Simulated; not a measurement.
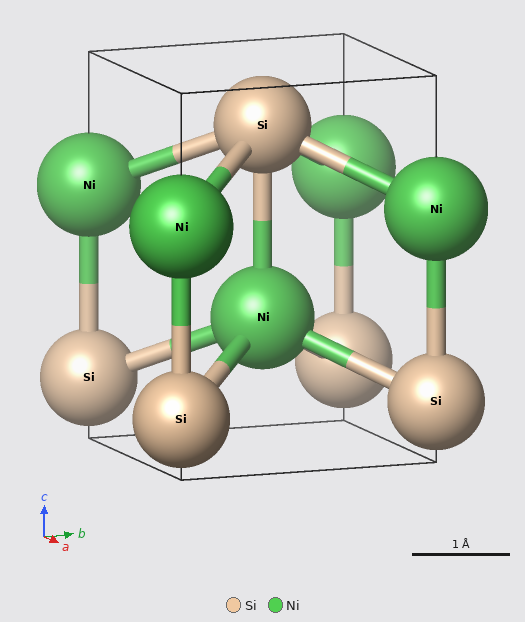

*The input geometry (ball-and-stick view of the cell of the calculation, seen slightly off an axis).*

Near neighbours in the crystal (not all of them lie inside the picture): Si has 6 Ni at 2.04 to 2.09 Å and 4 Si at 2.33 Å; Ni has 6 Si at 2.04 to 2.09 Å.

## Single-point calculation of NiSi

The run: single-point calculation of NiSi (Pmmn, 4 atoms in the cell). Method and program: DFT, PBE, PAW with the program's default frozen-core files, scalar-relativistic, spin-polarised.

The structure derives from an entry of the Crystallography Open Database. Its volume is 0.66 times that of the source entry. It belongs to a series of runs on one base structure; here: volume scaled by 0.66, PAW files. Figures and captions count atoms from 1; the log counts them from 0 in places.

## Input file
```yaml
crystal:
  lattice:
    - [2.6351532438, 0.0, 0.0]
    - [0.0, 2.8501014807, 0.0]
    - [0.0, 0.0, 4.0901459392]
  atoms:
    - { symbol: Si, position: [0.5, 0.5, 0.8423] }
    - { symbol: Si, position: [0.0, 0.0, 0.1577] }
    - { symbol: Ni, position: [0.5, 0.5, 0.34422], spin: 1.5 }
    - { symbol: Ni, position: [0.0, 0.0, 0.65578], spin: 1.5 }
magnetization:
  spin_polarized: true
kpoints:
  mp_grid: { grid: [11, 10, 7] }
scf:
  occupations: { method: fermi_dirac, width: 0.08 }
  lower_state_search: "off"
hamiltonian:
  xc: pbe
  pseudopotentials: { kind: paw }
output:
  forces: true
  stress: true
  eigenvalues: true
  populations: true
  write_density: true
  write_potential: true
  elf: true
  volumetric_format: npy
```

Run on 2 threads of Arm Neoverse N1, 54 GiB of memory available, shared host.

Launched with:
```bash
dft run input.yaml --threads 2 --pin off --max-ram 6144MiB --backend cpu --events-out ev --progress --plain --runs-dir out
```

## Log
```
Engine: dft, aarch64-unknown-linux-gnu
Pseudopotentials: kind: paw
Pseudopotential: Si, paw, valence charge 4, recommended cutoff 420 eV (normal), Si.paw
Pseudopotential: Ni, paw, valence charge 18, recommended cutoff 420 eV (normal), Ni.paw
Functional definition: PBE
  parameter kappa = 0.804
  parameter beta = 0.06672455060314922
  exchange = pbe_x(kappa = kappa, mu = beta*pi^2/3)
  correlation = pbe_c(beta = beta)
Crystal: 4 atoms, lattice volume = 30.719 Å³
Basis set: ecut = 420 eV, 617 PW (Γ), exchange–correlation on 36×40×60 points (8 copies of the dense FFT grid, shifted against one another)
Bands: 29, of which v1, the nominal top of the filled ones, is band 22 counted from 1 (21 counted from 0)
Symmetry: 8 space group operations
Space group: Pmmn (ITA 59), of the structure as read, at distance tolerance 3.1e-5 Å
Magnetic group: BNS 59.405 (UNI 503), of the structure as read, at distance tolerance 3.1e-5 Å
k-points: 144 of 770
Non-local potential: Si, projectors of the file, l = 0: 2, l = 1: 2, l = 2: 2
Non-local potential: Ni, projectors of the file, l = 0: 3, l = 1: 2, l = 2: 3, l = 3: 1
PAW form: soft (Blöchl's): semilocal exchange-correlation on the pseudo side does not see the compensation charge
PAW one-centre angular grid: Si, 110 points (default); XC on 64 Gauss nodes
PAW one-centre angular grid: Ni, 590 points (default); XC on 64 Gauss nodes
Initial density: superposition of atomic densities (chi_scale 0.1, normalization cell)
Starting moments: Σ|m| = 3 μB on 2 of 4 sites
Initial wavefunctions: pseudopotential atomic-orbital guess
Functional: x = pbe(κ = 0.804, μ = 0.2195149727645171), c = pbe(β = 0.06672455060314922)
iter 1 solved again at ethr=1.36e-3 eV; its pass at ethr=3.10e-3 eV (dr2=5.99e-1 eV) is discarded
SCF iter   1: F=—  HF=-12945.591806 eV  |F-HF|=—  |Δ(HF+E_count)|=         —  Δρ=1.47e-1 (↑1.47e-1 ↓1.46e-1)  dr2=5.99e-1  dr2_m=5.79e0  M=0.272 μB ∫|m|=0.613 μB  β_m=0.30  ethr=1.36e-3  ⟨swp⟩=1.0  Hψ=47857  notcnv=0
preconditioner: auto → Kerker (q_TF=auto, 2.897 Å⁻¹)  [metal: Δε(μ)=0.029 eV  Ē_g=12.532 eV  σ=0.080 eV  W_gap=0.09  n_scr=14 (ndim 8)  ℏωp=35.5 eV  f_vac=0.000  D(μ)=0.61/eV (n_scr^D=2)]
spin=Collinear: Kerker preconditioning applied to the charge; magnetization (m = ρ↑ − ρ↓) channel mixes plain (no charge-response kernel on spin).
SCF iter   2: F=—  HF=-12945.762535 eV  |F-HF|=—  |Δ(HF+E_count)|=   1.71e-1  Δρ=1.14e-1 (↑1.08e-1 ↓1.14e-1)  dr2=4.06e-1  dr2_m=3.32e0  M=0.202 μB ∫|m|=0.476 μB  β_m=0.30  ethr=1.36e-3  ⟨swp⟩=2.0  Hψ=10279  notcnv=0
SCF iter   3: F=—  HF=-12945.826302 eV  |F-HF|=—  |Δ(HF+E_count)|=   6.38e-2  Δρ=8.28e-2 (↑8.28e-2 ↓8.20e-2)  dr2=3.24e-2  dr2_m=1.90e0  M=0.148 μB ∫|m|=0.373 μB  β_m=0.30  ethr=9.22e-4  ⟨swp⟩=3.0  Hψ=15746  notcnv=0  defer=9
SCF iter   4: F=—  HF=-12945.926123 eV  |F-HF|=—  |Δ(HF+E_count)|=   9.98e-2  Δρ=6.44e-2 (↑6.06e-2 ↓6.44e-2)  dr2=1.40e-2  dr2_m=1.10e0  M=0.107 μB ∫|m|=0.292 μB  β_m=0.30  ethr=7.36e-5  ⟨swp⟩=2.0  Hψ=14701  notcnv=0  defer=84
SCF iter   5: F=—  HF=-12945.984400 eV  |F-HF|=—  |Δ(HF+E_count)|=   5.83e-2  Δρ=4.81e-2 (↑4.81e-2 ↓4.64e-2)  dr2=5.93e-4  dr2_m=6.29e-1  M=0.078 μB ∫|m|=0.232 μB  β_m=0.30  ethr=3.18e-5  ⟨swp⟩=2.2  Hψ=16157  notcnv=0  defer=157
SCF iter   6: F=—  HF=-12946.021977 eV  |F-HF|=—  |Δ(HF+E_count)|=   3.76e-2  Δρ=3.76e-2 (↑3.76e-2 ↓3.43e-2)  dr2=2.14e-3  dr2_m=3.64e-1  M=0.057 μB ∫|m|=0.183 μB  β_m=0.30  ethr=1.35e-6  ⟨swp⟩=2.1  Hψ=14154  notcnv=0  defer=159
SCF iter   7: F=—  HF=-12946.043040 eV  |F-HF|=—  |Δ(HF+E_count)|=   2.11e-2  Δρ=2.77e-2 (↑2.77e-2 ↓2.70e-2)  dr2=1.50e-4  dr2_m=2.11e-1  M=0.042 μB ∫|m|=0.144 μB  β_m=0.30  ethr=1.35e-6  ⟨swp⟩=2.0  Hψ=14260  notcnv=0  defer=159
Mixer restart at iter 7: flushing history
spin-set hold released at iteration 7 (site moments contracting): the magnetisation degrees of freedom join the quasi-Newton model from the next iteration; the mixer history was flushed
SCF iter   8: F=—  HF=-12946.055107 eV  |F-HF|=—  |Δ(HF+E_count)|=   1.21e-2  Δρ=2.09e-2 (↑2.09e-2 ↓2.08e-2)  dr2=2.07e-5  dr2_m=1.23e-1  M=0.031 μB ∫|m|=0.114 μB  β_m=0.65  ethr=3.41e-7  ⟨swp⟩=2.0  Hψ=14342  notcnv=0  defer=159
SCF iter   9: F=—  HF=-12946.071964 eV  |F-HF|=—  |Δ(HF+E_count)|=   1.69e-2  Δρ=1.19e-3 (↑1.19e-3 ↓6.95e-4)  dr2=4.44e-4  dr2_m=7.84e-5  M=-0.001 μB ∫|m|=0.009 μB  β_m=0.61  ethr=4.70e-8  ⟨swp⟩=3.7  Hψ=23014  notcnv=0  defer=166
SCF iter  10: F=—  HF=-12946.072045 eV  |F-HF|=—  |Δ(HF+E_count)|=   8.12e-5  Δρ=1.13e-3 (↑8.08e-4 ↓1.13e-3)  dr2=6.20e-4  dr2_m=2.35e-5  M=-0.001 μB ∫|m|=0.005 μB  β_m=0.48  ethr=4.70e-8  ⟨swp⟩=3.0  Hψ=17634  notcnv=0  defer=167
SCF iter  11: F=—  HF=-12946.071936 eV  |F-HF|=—  |Δ(HF+E_count)|=   1.09e-4  Δρ=2.34e-4 (↑2.30e-4 ↓2.34e-4)  dr2=3.88e-7  dr2_m=1.51e-5  M=-0.001 μB ∫|m|=0.004 μB  β_m=0.74  ethr=4.70e-8  ⟨swp⟩=2.8  Hψ=15988  notcnv=0  defer=167
SCF iter  12: F=—  HF=-12946.071939 eV  |F-HF|=—  |Δ(HF+E_count)|=   3.54e-6  Δρ=4.14e-5 (↑4.14e-5 ↓2.67e-5)  dr2=7.28e-7  dr2_m=4.48e-8  M=-0.000 μB ∫|m|=0.000 μB  β_m=0.87  ethr=8.82e-10  ⟨swp⟩=3.1  Hψ=17462  notcnv=0  defer=167
iter 13 did not close the SCF: its close was put off for a magnetic moment that had not settled (scf_convergence_deferred on its scf_iter line)
SCF iter  13: F=-12946.071939 eV  HF=-12946.071940 eV  |F-HF|=1.01e-7  |Δ(HF+E_count)|=   2.92e-8  Δρ=1.32e-5 (↑1.32e-5 ↓9.32e-6)  dr2=9.57e-8  dr2_m=2.12e-9  M=-0.000 μB ∫|m|=0.000 μB  β_m=0.87  ethr=2.27e-10  ⟨swp⟩=11.2  Hψ=60931  notcnv=0
iter 14 did not close the SCF: its close was put off for a magnetic moment that had not settled (scf_convergence_deferred on its scf_iter line)
SCF iter  14: F=-12946.071939 eV  HF=-12946.071939 eV  |F-HF|=1.11e-9  |Δ(HF+E_count)|=   1.35e-8  Δρ=2.30e-6 (↑1.86e-6 ↓2.30e-6)  dr2=2.73e-9  dr2_m=6.19e-11  M=0.000 μB ∫|m|=0.000 μB  β_m=0.94  ethr=2.18e-10  ⟨swp⟩=6.1  Hψ=49568  notcnv=0
SCF iter  15: F=-12946.071939 eV  HF=-12946.071939 eV  |F-HF|=1.53e-10  |Δ(HF+E_count)|=  3.38e-10  Δρ=5.99e-7 (↑3.38e-7 ↓5.99e-7)  dr2=1.45e-10  dr2_m=1.36e-11  M=0.000 μB ∫|m|=0.000 μB  ethr=6.21e-12  ⟨swp⟩=4.8  Hψ=41098  notcnv=0
WARN: the starting moments were not kept: the SCF closed with an absolute magnetisation of 3.9e-6 μB, where they sum to 3 μB in size (2 sites). That is at most 0.1 of that sum. Measured as dr2_m measures the in/out step, that magnetisation stands 3.5e-12 eV from none, at or under the dr2_threshold of 1.0e-7 eV: it is no larger than a step whose dr2_m would equal this threshold. The system may hold no moment; this SCF shows only that its start led to no more than that. To try another start: raise the starting moments (crystal.atoms[].spin, magnetization.per_species, magnetization.initial_magnetization, or on a non-collinear deck that types none of these the spinor_matrix: blocks that start its atoms; where the total moment is fixed, keep their sum and leave initial_magnetization as it is; typed ones take the place of any that the run laid by itself, positive ones on a crystal's lanthanoids without a Hubbard term where scf.initial_density.shell_occupations: [] is typed) or, if the notice of its spin-set hold's release reads "site moments contracting" or "site moments show no strong build", lengthen the hold (scf.mixing.spin_hold: { on: { confirm: 4 } }). Each may lead to a state that holds a moment. A second SCF, from the converged charge density, with the starting moments and any scf.initial_density.shell_occupations laid on it anew, would have followed, and was not run: the deck does not ask for one (magnetization.retry_lost_moments is false, the default). To let it run, set magnetization.retry_lost_moments: true and run the deck again, where that key's refused combinations let it; where memory then withholds it, that run's warning says so.
SCF 1 converged in 15 iterations: F = -12946.071939 eV  dr2 = 1.45e-10
  greatest PAW one-centre occupation: 1.001 electrons in one spin orbital (limit 2), on the Ni atom at site 3 (counted from 0), in its partial waves of l = 1
```

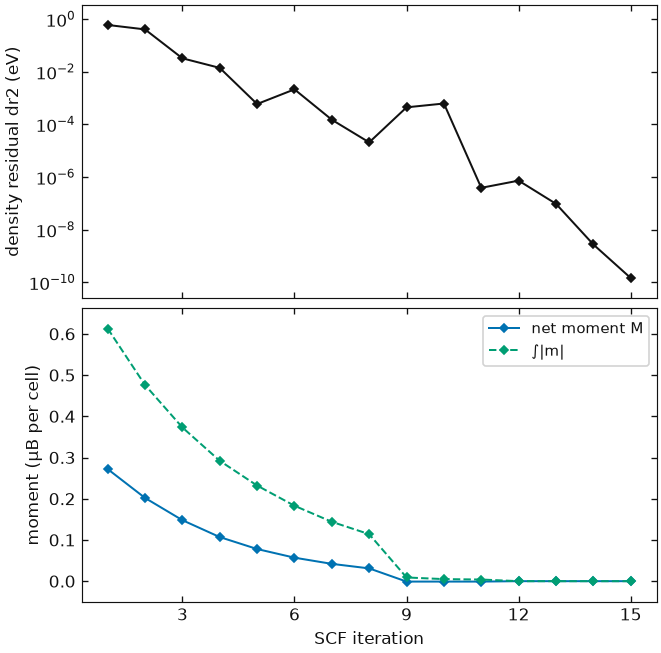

*Convergence of the self-consistent field: density residual dr2 and magnetic moment against the SCF iteration.*

The residual falls unevenly and jumps up by a factor of two or more 2 times on the way down. The net moment goes from 0.3 to 0.0 μB per cell, and ∫|m| falls to zero.

```
SCF converged after 15 iterations
Magnetization: 0.0000 μB (22.0000 up, 22.0000 down)
Absolute magnetization: 0.0000 μB (∫|ρ↑−ρ↓|, with the PAW one-centre terms)
Spin contamination: 0.0000 ħ² per cell (⟨S²⟩ above its minimum at these occupations)
Per-site moments (μB) at R_I (Å): [(-1.5817014070410913e-7, 0.8403532043761536), (-1.5817014106850983e-7, 0.8403532043761536), (4.7466265493336015e-7, 0.8403532043761536), (4.74662655013592e-7, 0.8403532043761536)]
Free energy (F): -12946.071939 eV
Harris-Foulkes:  -12946.071939 eV  (|F-HF|=1.53e-10)
Internal energy: -12946.058515 eV  (E = F + TS)
E sigma→0 (E₀):  -12946.065227 eV
Entropy (-TS):   -0.013425 eV (-3.356 meV/atom)
Fermi energy:    25.636314 eV
--- Per-component energies (eV) ---
  E_band       = -266.825545
  E_kinetic    = 707.860047
  E_local      = -7758.501013  (includes V_loc(G=0)·N_el)
  E_nonlocal   = 1327.807039
  E_hartree    = 3426.494488
  E_xc         = -304.753913
  E_vxc        = -345.133885  (∫ρ·V_xc dr)
  E_paw        = -4284.569486  (= ΣΔE_a)
  E_vpaw       = -1051.846343  (= ΣTr[D̂ρ^β])
  E_aug_tail   = 0.001047  (compensation charges beyond the density's cutoff)
  E_ewald      = -6060.396724
  E_smearing   = -0.013425  (= −TS)
  E_closure    = -0.000000  (closes the sum)
  Σ components = -12946.071939   (vs F -12946.071939, Δ=0.00e0)
--- Forces (eV/Å), atoms counted from 1 ---
  atom   1  Si     0.00000000     0.00000000     1.68867051
  atom   2  Si     0.00000000     0.00000000    -1.68867051
  atom   3  Ni     0.00000000     0.00000000     1.41012641
  atom   4  Ni     0.00000000     0.00000000    -1.41012641
  max |Σ_I F_I| component: 2.22e-16 eV/Å
--- Stress (GPa, compression-positive) ---
      169.393729       0.000000       0.000000
        0.000000     187.922944       0.000000
        0.000000       0.000000     238.130801
  P = ⅓ Tr σ = 198.4825 GPa (1984.825 kbar)
--- Band table (eV; the first three rows and the last of 288) ---
  k-point 0 ↑: bands = ["-80.0193", "-79.9626", "-40.6728", "-40.5536", "-40.4878", "-40.3732", "-40.3252", "-40.2415", "7.4159", "14.6911", "16.1472", "17.9117", "19.5664", "20.3701", "20.5593", "20.8070", "21.1208", "21.1821", "21.5861", "22.2032", "22.3023", "23.9792", "26.6872", "29.0149", "33.3829", "33.8395", "35.0627", "35.4931", "36.4322"]
  k-point 1 ↑: bands = ["-80.0192", "-79.9623", "-40.6726", "-40.5549", "-40.4878", "-40.3731", "-40.3253", "-40.2416", "7.5783", "13.9012", "16.4393", "17.9861", "19.5697", "20.3983", "20.5751", "20.6965", "20.9865", "21.1712", "21.4683", "22.1841", "23.0341", "24.4249", "27.0204", "29.0022", "32.1731", "33.6845", "34.4370", "35.6369", "36.1676"]
  k-point 2 ↑: bands = ["-80.0190", "-79.9617", "-40.6722", "-40.5579", "-40.4876", "-40.3730", "-40.3255", "-40.2417", "8.0259", "12.5610", "16.7381", "18.1657", "19.5795", "20.4297", "20.4848", "20.6119", "20.6491", "21.1589", "21.2014", "22.1398", "24.9148", "25.5042", "27.9125", "28.9755", "30.3806", "32.7476", "33.1734", "34.3511", "36.4800"]
  k-point 143 ↓: bands = ["-79.9838", "-79.9838", "-40.6086", "-40.6086", "-40.5032", "-40.5032", "-40.3007", "-40.3007", "15.2585", "15.2585", "16.1123", "16.1123", "18.6889", "18.6889", "19.2092", "19.2092", "20.9570", "20.9570", "22.2173", "22.2173", "23.1512", "23.1512", "25.0910", "25.0910", "28.0411", "28.0411", "33.8505", "33.8505", "37.3463"]
--- Löwdin populations: 4 sites ---
  site symbol       q [e]    m [muB]
     0     Si      4.1305    -0.0000
     1     Si      4.1305    -0.0000
     2     Ni     17.5727     0.0000
     3     Ni     17.5727     0.0000
  spilling = 0.013488 (of n_electrons = 44.000000)
```

## File rho_z.tsv
```
# z_ang	rho[e/angstrom^3]	rho_spin[e/angstrom^3]
# format = dft-planar-average/11
# lattice	2.635153244	0.000000000	0.000000000
# lattice	0.000000000	2.850101481	0.000000000
# lattice	0.000000000	0.000000000	4.090145939
# sites	4
# site	14	1.317576622	1.425050740	3.445129925
# site	14	0.000000000	0.000000000	0.645016015
# site	28	1.317576622	1.425050740	1.407910035
# site	28	0.000000000	0.000000000	2.682235904
0.000000	4.891634e-1	6.622859e-7
0.136338	4.846302e-1	5.899672e-7
0.272676	4.763716e-1	3.954330e-7
0.409015	4.776881e-1	1.325211e-7
0.545353	5.013539e-1	-1.335001e-7
0.681691	5.757194e-1	-3.457326e-7
0.818029	7.588685e-1	-4.621907e-7
0.954367	1.152663e0	-4.568761e-7
1.090706	1.868735e0	-3.263018e-7
1.227044	2.814159e0	-1.334646e-7
1.363382	3.473255e0	1.589668e-8
1.499720	3.297555e0	8.764365e-8
1.636058	2.436844e0	9.906624e-8
1.772397	1.534592e0	8.235164e-8
1.908735	9.825787e-1	7.529957e-8
2.045073	8.111620e-1	7.687107e-8
2.181411	9.825787e-1	7.529957e-8
2.317749	1.534592e0	8.235164e-8
2.454088	2.436844e0	9.906624e-8
2.590426	3.297555e0	8.764365e-8
2.726764	3.473255e0	1.589668e-8
2.863102	2.814159e0	-1.334646e-7
2.999440	1.868735e0	-3.263018e-7
3.135779	1.152663e0	-4.568761e-7
3.272117	7.588685e-1	-4.621907e-7
3.408455	5.757194e-1	-3.457326e-7
3.544793	5.013539e-1	-1.335001e-7
3.681131	4.776881e-1	1.325211e-7
3.817470	4.763716e-1	3.954330e-7
3.953808	4.846302e-1	5.899672e-7
```

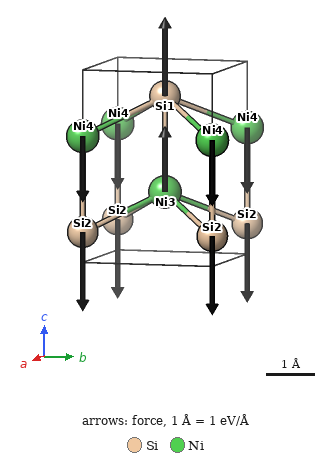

*Forces on the atoms as black arrows (ball-and-stick view of the cell of the calculation, seen slightly off an axis; atoms are numbered from 1 in the order of the input).*

The largest act on Si1, Si2 (1.69 eV/Å); Ni3, Ni4 (1.41 eV/Å). The geometry is not a stationary point of this energy.

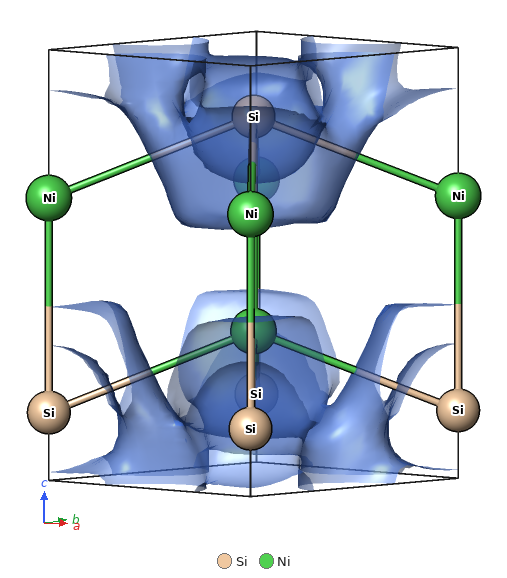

*Isosurface of the ELF at 0.45 (blue), seen at an oblique angle. Only the valence region is drawn (cores and ρ < 0.01 e/Å³ removed). Sticks mark near contacts. The outline is the cell set on symmetry axes.*

Profiles from the grid: Si–Ni (2.04 Å): the ELF is about 0.45 at the midpoint. Si–Si (2.33 Å): the ELF peaks at about 0.65 between the atoms. In a PAW calculation such maps are meaningful between the atoms, not at the nuclei.

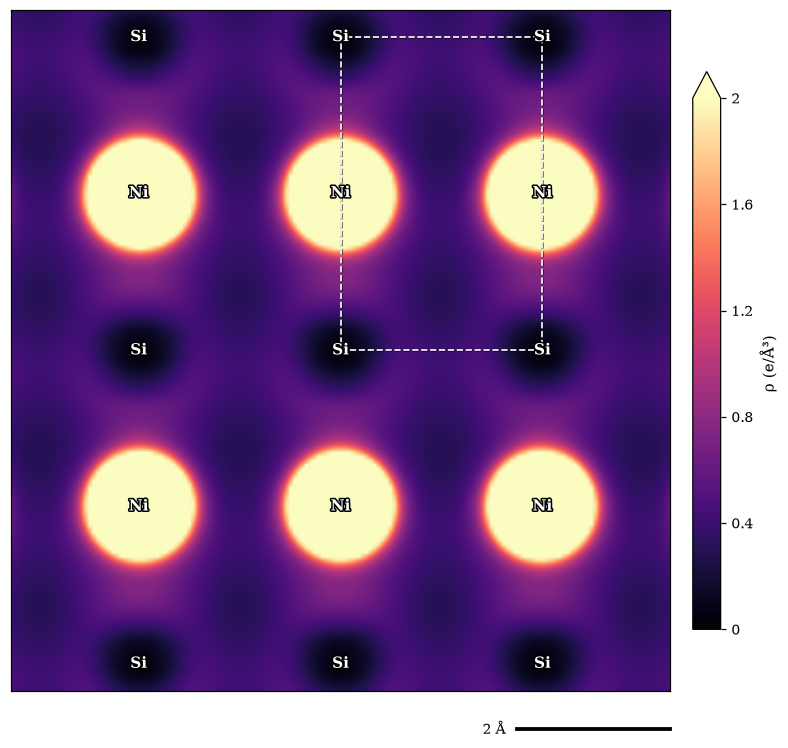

*Valence pseudo-density on the (010) plane of the conventional cell.*

The section cuts through Si and Ni sites. Si–Ni (2.04 Å): ρ at the midpoint is about 0.75 e/Å³. Away from the nuclei the density in this plane falls to 0.3 e/Å³ at its lowest.

## Summary

| quantity | value |
| --- | --- |
| outcome | converged |
| space group (tolerance 0.01 Å) | Pmmn (59) |
| electrons treated | 44 |
| free energy | −12946.0719 eV |
| Fermi energy | 25.636 eV |
| net moment of the cell | 0.00 μB |
| integrated absolute moment | 0.00 μB |
| pressure | 198.48 GPa |
| largest force (length of the vector) | 1.689 eV/Å |
| wall time | 34 s (CPU time 67 s) |
| peak memory | 0.45 GiB |

## Remarks

The program warns: starting moments were lost or changed. The cell is under a pressure of 198 GPa at this level, so it is not at its volume of zero pressure.
